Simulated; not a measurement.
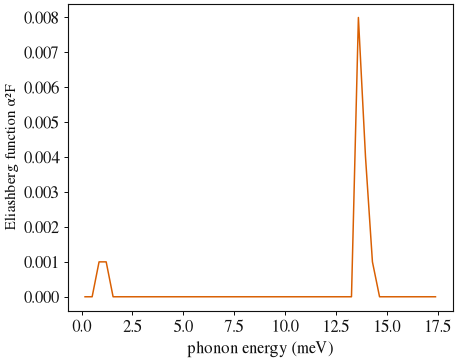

The figure shows the Eliashberg function α²F against phonon energy.

How it was computed, with an electronic-structure code: plane-wave density functional theory, PAW datasets, Methfessel-Paxton smearing 0.2 eV: Eliashberg function alpha2F from a displaced supercell, averaged over each step of the axis. Level: PBEsol, no spin polarisation.

> For which of these solids was it computed?
A. HgTe, F-43m (No. 216), 34.5 Å³/atom
B. As, R-3m (No. 166), 20.8 Å³/atom
C. Y, P6_3/mmc (No. 194), 31.3 Å³/atom
D. InTe, Fm-3m (No. 225), 29.2 Å³/atom

A, HgTe: Eliashberg function α²F from 0.000 to 0.008. The others give: InTe, Eliashberg function α²F from 0.000 to 0.651; Y, Eliashberg function α²F from 0.000 to 0.651; As, Eliashberg function α²F from 0.000 to 0.131.

For As, limits of the calculation: not converged in the fine mesh; small supercell, couplings not converged in it.

For HgTe, limits of the calculation: no spin-orbit coupling, which matters for these elements; not converged in the fine mesh; small supercell, couplings not converged in it.

For InTe, limits of the calculation: no spin-orbit coupling, which matters for these elements; not converged in the fine mesh; small supercell, couplings not converged in it.

For Y, limits of the calculation: not converged in the fine mesh; small supercell, couplings not converged in it.

Time and hardware: 4 timed runs behind this (PBEsol phonon) needed 40 s to 2.4 min of wall time each, on 8 threads of various Arm Neoverse and Intel Xeon processors. Launch command: `dft run input.yaml --threads 8 --pin off --max-ram 15360MiB --backend cpu --events-out ev --progress --plain --runs-dir out`. The hosts were shared, and the program was a development build.
